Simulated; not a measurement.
Consider GaSi₅₃ (cell charge −1, with a compensating background) (cell with a defect).

GaSi₅₃ (cell charge −1, with a compensating background) (cell with a defect), 54 atoms, a = 11.52 Å, b = 11.52 Å, c = 11.52 Å, α = 60.00°, β = 60.00°, γ = 60.00°.

These are results of DFT, PBE, plane-wave PAW, default files, scalar-relativistic, frozen cores, not measurements.

> Predict the valence pseudo-density and electron localisation function between the atoms.

Si–Si (2.36 Å): ρ at the midpoint is about 0.57 e/Å³; the ELF peaks at about 0.95 between the atoms (a covalent bond).
Ga–Si (2.36 Å): ρ is about 0.52 e/Å³ halfway; the ELF peaks at about 0.95 between the atoms, as expected for a covalent bond.

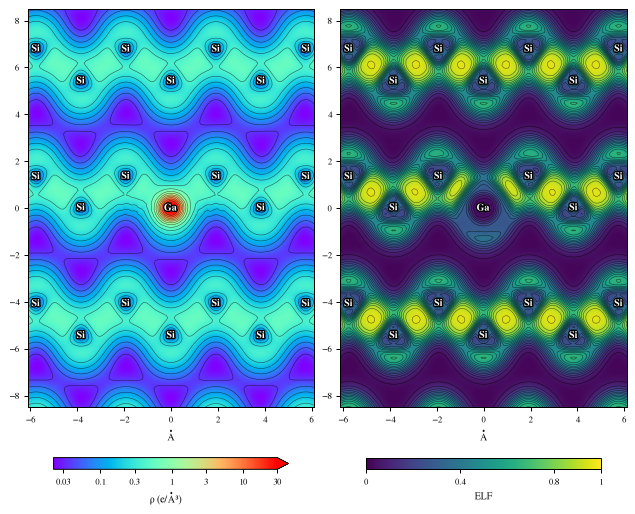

Computed valence pseudo-density and electron localisation function on the (011̄) plane of the calculation cell, in this order. 

In a PAW calculation such maps are meaningful between the atoms, not at the nuclei.

Cost: the run behind this (54 atoms in its input) needed 24 s on 4 threads of AMD EPYC 9R45 (Zen 5), with a peak memory of 3.7 GiB. The host was shared with other jobs. The program was a development build.
